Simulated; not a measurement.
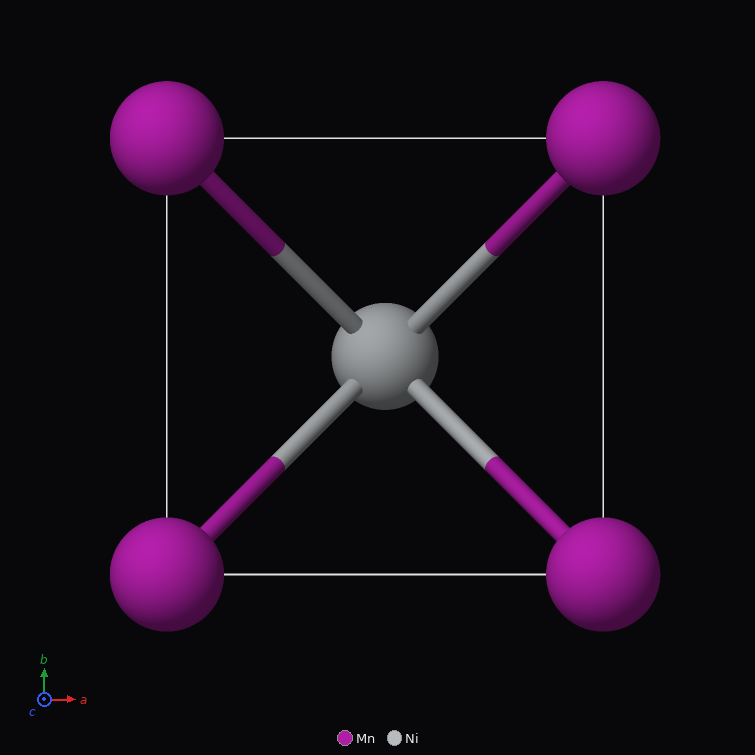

The structure above is drawn in ball-and-stick style and viewed along the c axis. The edges of the conventional unit cell are marked.

Lattice: a = 2.920 Å, b = 2.920 Å, c = 2.920 Å, α = 90.00°, β = 90.00°, γ = 90.00°.

The composition is MnNi.

What lies around Ni?

Answer. Each Ni has eight Mn in a cubic arrangement at about 2.5 Å. Not all metal-metal contacts are counted.

Describe the bonded network.

Answer. The bonds build a three-dimensional framework.

The structure comes from a structure as deposited in the Crystallography Open Database. Earlier steps of the study may have refined or changed the cell and positions. It was run through an electronic-structure code as a DFT input.

The run behind this (2 atoms in its input, 2 SCF iterations) took 2 min of wall time on one thread (processor not recorded). The program was a development build.
